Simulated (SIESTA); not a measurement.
## Energy of AlN along an even scaling of the cell

System: AlN (P6₃/mmc, 4 atoms in the cell).
Method: Kohn-Sham DFT of a periodic cell, LDA, PseudoDojo 0.4 standard, converted to PSML, no spin polarisation (SIESTA 5.4.2).

The 7 runs differ only in the geometry, by an even scaling of the cell at fixed fractional positions. The structure derives from a Materials Project entry.

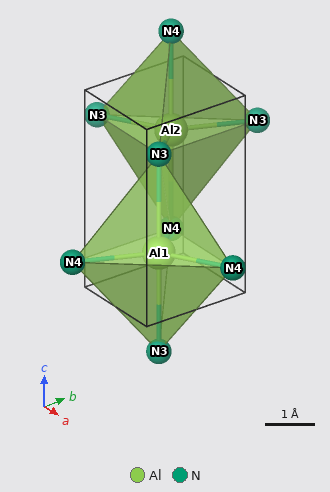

Figure 1. The structure of run 4 (polyhedral view of the cell of the calculation, seen slightly off an axis; polyhedra are completed across the faces of the cell; atoms are numbered from 1 in the order of the input). An atom can appear more than once, as a periodic image.

### Input of run 4
```
SystemName                      AlN
SystemLabel                     AlN
NumberOfSpecies                 2
NumberOfAtoms                   4
%block ChemicalSpeciesLabel
  1  13 Al
  2   7 N
%endblock ChemicalSpeciesLabel

LatticeConstant                 1.0 Ang
%block LatticeVectors
     3.3121157418     0.0000000000     0.0000000000
    -1.6560578709     2.8683763727     0.0000000000
     0.0000000000     0.0000000000     4.1875630000
%endblock LatticeVectors
AtomicCoordinatesFormat         Fractional
%block AtomicCoordinatesAndAtomicSpecies
     0.6666666667     0.3333333333     0.2500000000  1  Al
     0.3333333333     0.6666666667     0.7500000000  1  Al
     0.6666666667     0.3333333333     0.7500000000  2  N
     0.3333333333     0.6666666667     0.2500000000  2  N
%endblock AtomicCoordinatesAndAtomicSpecies

%block kgrid.MonkhorstPack
    9   0   0  0.0
    0   9   0  0.0
    0   0   7  0.0
%endblock kgrid.MonkhorstPack
XC.Functional                   LDA
XC.Authors                      PW92
PAO.BasisSize                   DZP
PAO.EnergyShift                 0.003 Ry
Mesh.Cutoff                     800 Ry
OccupationFunction              FD
ElectronicTemperature           0.05 eV
MaxSCFIterations                120
SCF.MustConverge                false
SCF.Mixer.Method                Pulay
SCF.Mixer.Weight                0.25
SCF.Mixer.History               8
SCF.DM.Tolerance                5.0e-05
SCF.H.Tolerance                 1.0e-03 eV
WriteForces                     true
Charge.Mulliken                 end
```

Command:
```bash
siesta AlN.fdf > AlN.out 2>&1
```

Lattice vectors (Å) and fractional positions of run 4:
```
   3.312116    0.000000    0.000000
  -1.656058    2.868376    0.000000
   0.000000    0.000000    4.187563
Al  0.666667  0.333333  0.250000
Al  0.333333  0.666667  0.750000
N   0.666667  0.333333  0.750000
N   0.333333  0.666667  0.250000
```

Run 2 differs from it as follows:
```diff
-     3.3121157418     0.0000000000     0.0000000000
-    -1.6560578709     2.8683763727     0.0000000000
-     0.0000000000     0.0000000000     4.1875630000
+     3.2673519336     0.0000000000     0.0000000000
+    -1.6336759668     2.8296097776     0.0000000000
+     0.0000000000     0.0000000000     4.1309673730
```

### Results, with one run withheld

```csv
run,volume per atom (Å³),"free energy per atom, from the lowest run given (meV)",pressure (GPa),gap on the mesh (eV)
1,9.349,3.86,6.28,3.84
2,9.548,?,?,?
3,9.747,0.00,−2.85,3.75
4,9.946,6.08,−6.82,3.59
5,10.145,16.83,−10.41,3.43
6,10.344,31.83,−13.66,3.27
7,10.543,50.70,−16.65,3.11
```

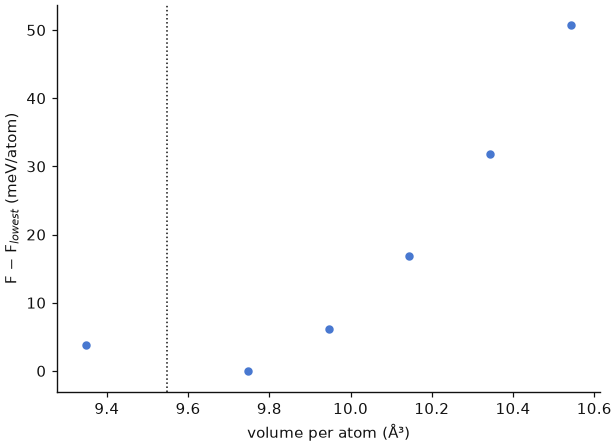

Figure 2. Free energy per atom of the runs given; the dotted line marks run 2.

Estimate the energy of run 2 from the others.

A cubic polynomial in V^(−2/3) (the Birch–Murnaghan form), fitted to the 6 runs given, misses them by under 0.01 meV per atom. With x = V^(−2/3) − 0.21545 Å⁻², it reads F = 8.5273 − 3404.3 x + 2.9867e+05 x² − 2.01e+05 x³ (meV per atom). At run 2 it gives −0.91 meV per atom, and the run itself gives −0.91. The slope of the fit gives a pressure −dF/dV of 1.48 GPa there, and the run prints 1.51 GPa. The fit has its minimum at 9.613 Å³ per atom, where V d²F/dV² gives 214 GPa. Cell shape and fractional positions are held, so this is the stiffness under even scaling; the relaxed bulk modulus wasn't computed. The gap on the mesh goes, without turning, from 3.84 eV in run 1 to 3.11 eV in run 7; run 2 has 3.79 eV. These are gaps of this functional on this mesh, which can miss the band edges; they aren't the measured gap.

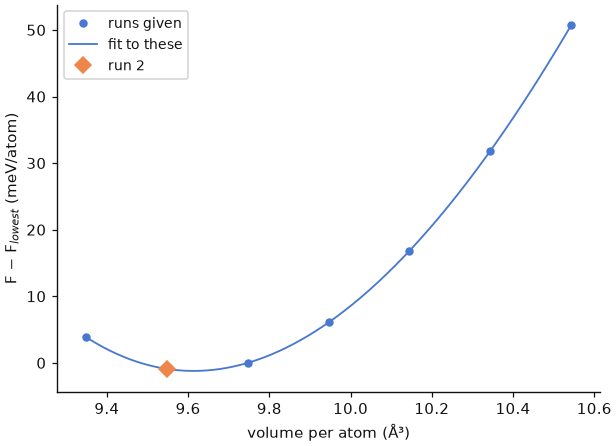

Figure 3. The fit and the withheld run.

### Some lines of the output (run 2)
```
[...]
outcell: Cell volume (Ang**3)        :     38.1922
stepf: Fermi-Dirac step function
siesta: Etot    =      -692.098764
siesta: FreeEng =      -692.098764
        iscf     Eharris(eV)        E_KS(eV)     FreeEng(eV)     dDmax    Ef(eV) dHmax(eV)
siesta: E_KS(eV) =             -697.8752
siesta: E_KS - E_eggbox =      -697.8752
siesta: Etot    =      -697.875232
siesta: FreeEng =      -697.875232
siesta:         Fermi =      -5.299868
siesta: Cell volume =         38.192161 Ang**3
    Orbital volume contribution        =           4.439668 eV
```

Notes: Points of doubt noted for this run: mulliken charges mean little with such far-reaching orbitals. With a small basis of atomic orbitals these values can differ much from converged plane-wave results.

Run times: 7 timed runs behind this (LDA single point; inputs of 4 atoms) took 2.5 to 3.1 min of wall time each (median 2.8 min), on one thread of Arm Neoverse V2. The hosts were shared, so the times are rough.
